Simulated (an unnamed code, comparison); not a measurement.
System: Bi₂Rh₃S₂, space group C2/m (No. 12).

Computed with the unnamed code: density functional and related methods for the ideal system with static nuclei, beside a published experiment.

measurement temperature 293 K; method PBEsol; wave cutoff 420 eV; k mesh 6x6x6.

The measurement: single crystal XRD; bulk crystal.

What does the calculation give for the comparison of calculated and measured values of the lattice constant? The cases: a; b; c.

The mean deviation, computed less measured, is −0.02 Å and the mean absolute deviation 0.04 Å. The largest miss is that of b: 8.29 computed against 8.38 Å measured. The values, computed (measured): a 11.32 (11.29); b 8.29 (8.38); c 7.94 (7.94).

```csv
value,computed lattice constant (Å),measured
a,11.32,11.29
b,8.29,8.38
c,7.94,7.94
```

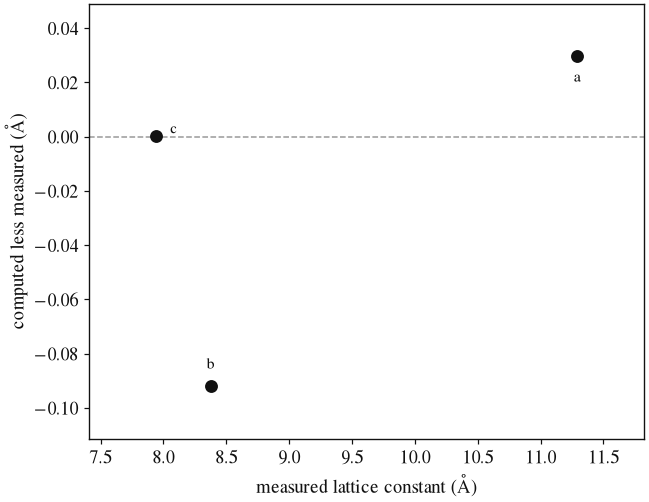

The deviations are plotted against the measured values.

Notes kept with the whole set of runs made for this paper; some concern runs or levels that aren't shown here:
- Cells, moduli and phonons were computed without spin-orbit coupling.
- The levels differ in their occupations: smearing of 0.1 eV for LDA; smearing of 0.15 eV for PBEsol.
- Plain PBE (with or without D3, U or spin-orbit coupling) is not among the levels shown.
- r2SCAN is not among the levels shown.

Wall time of the runs with 14 atoms in the input, where recorded: LDA single point, 15 s on 8 threads of AMD EPYC (Zen 3); PBEsol cell relaxation, 2.1 min on 8 threads of Arm Neoverse V2; LDA cell relaxation, 9.6 min on 8 threads of AMD EPYC (Zen 3). This isn't a like-for-like benchmark. The hosts were shared, and the unnamed code was a development build.
